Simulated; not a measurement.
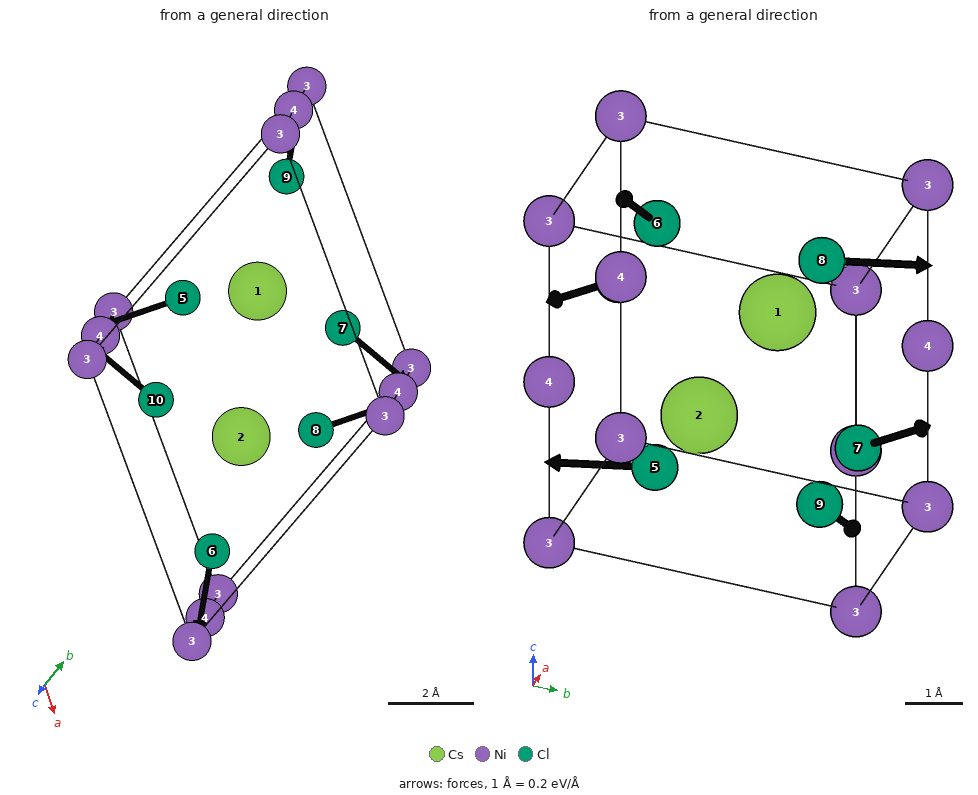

Crystal structure, spheres-only style, seen from two general directions. The lines enclose the simulation cell; boundary atoms appear with their images. The arrows are the computed forces on the atoms.

System: CsNiCl3. Method: DFT, PAW plane waves, LDA+U; a kinetic-energy cutoff of 420 eV, 4×4×4 k-mesh, Fermi-Dirac smearing of 0.1 eV, U = 7.01 eV and J = 0.46 eV on Ni d, collinear spins.

### Are the forces small enough to call this converged?

No. The atoms still feel forces of up to about 0.32 eV/Å, far above a usual threshold of 0.01 to 0.03 eV/Å.

Note that this is a measured structure from the Crystallography Open Database, scaled to 101.5 % of the listed volume, and that it hasn't been relaxed. The program was used for an electronic-structure calculation on it.

The run behind this (10 atoms in its input) took 5.2 min (wall time) on 2 threads of Arm Neoverse N1, with a peak memory of 2 GiB. The host was shared, so the time is rough. The program was a development build.
